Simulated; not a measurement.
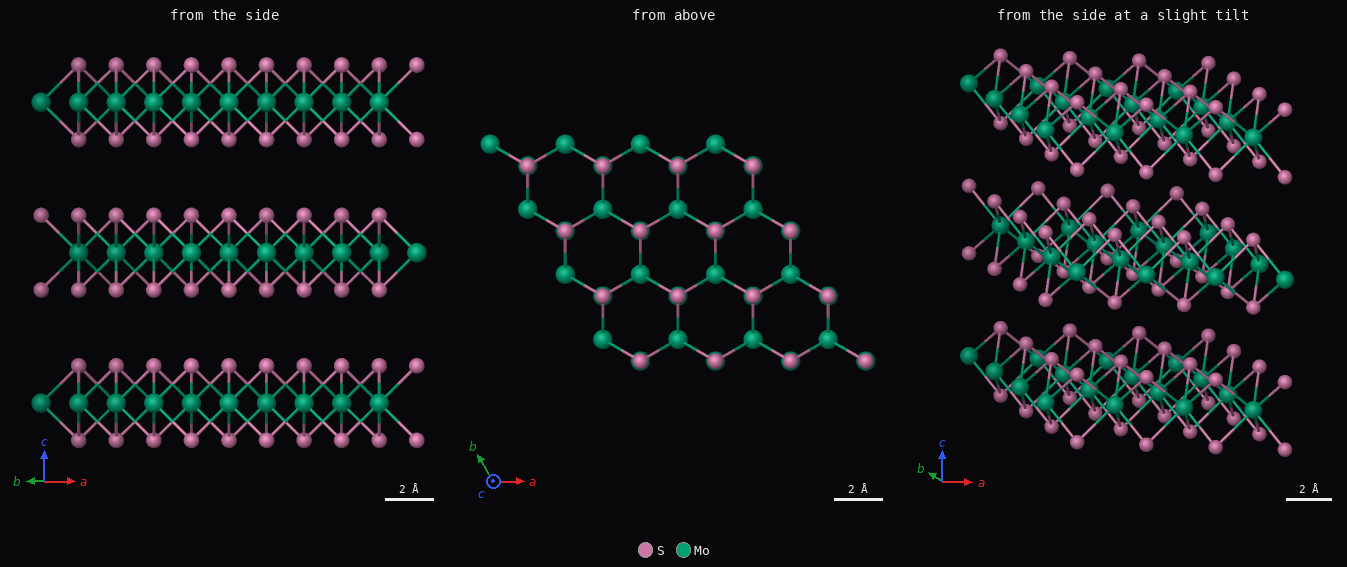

A ball-and-stick picture of a periodic slab, seen from the side, from above and from the side at a slight tilt. The surface normal points up in side views; the vacuum is left out. 4×4 cells are drawn in the plane, with atoms at the edges repeated.

The cell holds 3 Mo, 6 S. The slab was cut from bulk MoS2 (P6_3/mmc).

What is exposed at the top and at the bottom?

The top face ends in S, the bottom face in S. The two faces are alike.

Give the thickness from the bottom atom to the top atom.

About 16 Å from the lowest to the highest atom.

What is the order of the atomic planes, starting from the top?

Nine planes: S / Mo / S / S / Mo / S / S / Mo / S.

What is the orientation of the surface?

(0 0 1).

Computational set-up: DFT PBEsol, scalar-relativistic, plane waves, PAW, a cutoff energy of 420 eV, 9×9×1 k-mesh, Gaussian smearing of 0.05 eV, no spin polarisation.

Place the band edges on the vacuum scale of the top face.

The valence edge lies 5.48 eV below it (ionisation potential) and the conduction edge 4.22 eV (electron affinity). These are Kohn-Sham band edges, only estimates of the true removal and addition energies, and on cut faces they can belong to dangling-bond states in place of the bulk bands.

It goes back to a structure as deposited in the Crystallography Open Database, from which, or from its relaxed cell, a slab was cut. The atoms were relaxed in a fixed cell with DFT PBEsol, scalar-relativistic, plane waves, PAW.

Run time: the PBEsol relaxation behind this (9 atoms in its input) took 49 s of wall time on one thread of Arm Neoverse V1, with a peak memory of 0.48 GiB. The command was `dft run input.yaml --threads 1 --pin off --max-ram 2560MiB --backend cpu --events-out ev --progress --plain --runs-dir out`. The host was shared, so the time is rough. The program was a development build.
